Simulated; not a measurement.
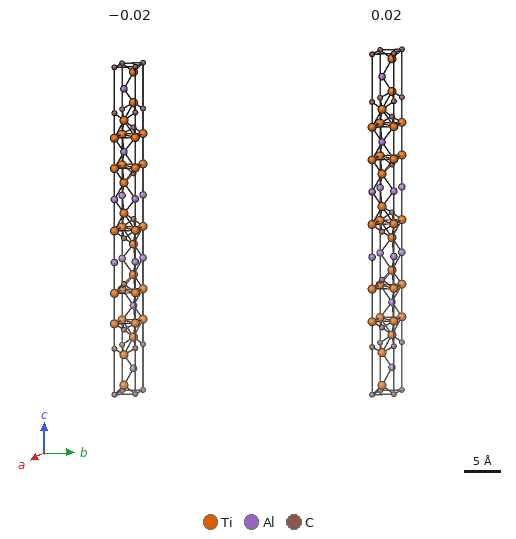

A crystal of Ti₅Al₂C₃ (set up in R-3m), under equal strain along all axes (cell held, atoms relaxed), with energies (extrapolated to zero smearing) counted from the relaxed crystal, which is the row at zero. The picture shows the first and the last member. A ball-and-stick model of the conventional cell (3 times the calculation's cell), seen slightly off an axis. Lengths and directions refer to the drawn axes.

Computed with an electronic-structure code: DFT PBEsol, scalar-relativistic, plane waves, PAW. Set-up: plane-wave cutoff 420 eV; k-point mesh 12 × 12 × 12; occupations gaussian; smearing width 0.1 eV; no spin polarisation; atoms relaxed in a fixed cell; force threshold 0.008 eV/Å.

| strain | energy (meV/atom) | a (Å) | c (Å) |
| --- | --- | --- | --- |
| −0.02 | 24.29 | 2.985 | 47.253 |
| −0.01 | ? | ? | ? |
| 0.0 | 0.00 | 3.046 | 48.217 |
| 0.01 | 5.58 | 3.076 | 48.699 |
| 0.02 | 21.49 | 3.107 | 49.182 |

Q: One row is withheld. What does the calculation give there?

A: A parabola through three neighbouring rows (−0.02, 0.0, 0.01) gives, with Lagrange weights, (0.3333)(24.29) + (1.0000)(0.00) + (−0.3333)(5.58) = 6.24 meV/atom. The calculation gives 5.84 meV/atom (a = 3.015 Å, c = 47.735 Å). The estimate is 0.40 meV/atom too high. From the first member to the last: Al–Ti 2.798 → 2.971 Å, Al–Ti 2.789 → 2.953 Å, Ti–Ti 2.985 → 3.107 Å.

The whole series:

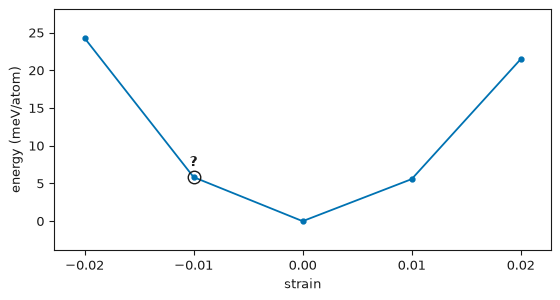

Whether another phase lies lower wasn't checked.

Wall time of the runs with 10 atoms in the input, where recorded: PBEsol single point, 19 s; PBEsol relaxation (4 runs), 67 to 89 s each. They ran on 2 threads of Intel Xeon 6975P-C (Granite Rapids). Launch command: `dft run input.yaml --threads 2 --pin off --max-ram 5120MiB --backend cpu --events-out ev --progress --plain --runs-dir out`. This isn't a like-for-like benchmark. The hosts were shared with other jobs. The program was a development build.
